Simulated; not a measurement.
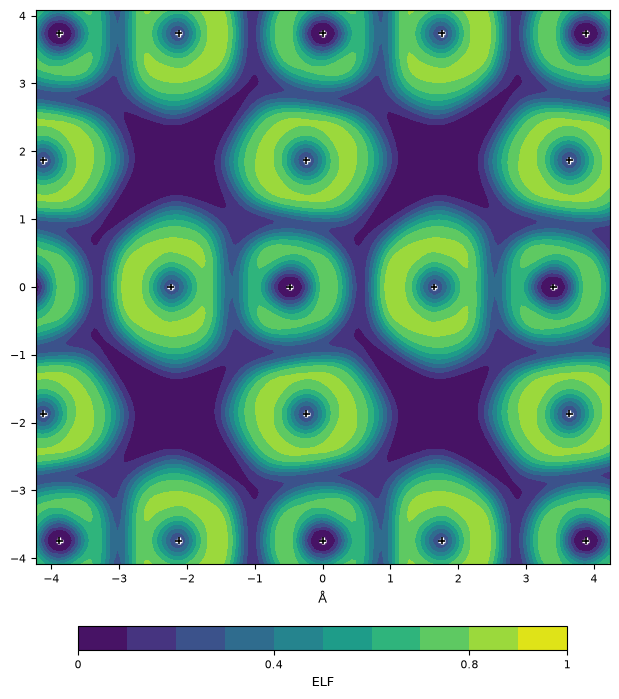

The ELF on a plane through atoms (crosses mark nuclei in the plane).

The calculation used Kohn-Sham DFT of a periodic cell, LDA, built-in PAW.

Candidates:
A. WO3, a = 5.29 Å, b = 5.29 Å, c = 3.88 Å, α = 90.00°, β = 90.00°, γ = 90.00°. Space group P4/nmm.
B. AgB2, a = 2.98 Å, b = 2.98 Å, c = 3.92 Å, α = 90.00°, β = 90.00°, γ = 120.00°. Space group P6/mmm.

Question: Which candidate gave the map?

Answer: Candidate A: WO3 on the (110) plane of the conventional cell, which holds W and O. W–O (1.76 Å): the ELF peaks at about 0.75 in the valence shell of O, 0.5 Å from its nucleus, and drops to about 0.30 between the two atoms. W–O (1.88 Å): the ELF peaks at about 0.80 in the valence shell of O, 0.6 Å from its nucleus, and drops to about 0.25 between the two atoms.

Time and hardware: of two timed runs behind this (LDA cell relaxation; inputs of 3 to 8 atoms), the shorter took 14 s of wall time and the longer 18 s, on 2 to 4 threads of Arm Neoverse V2. The hosts were shared with other jobs. The program was a development build.
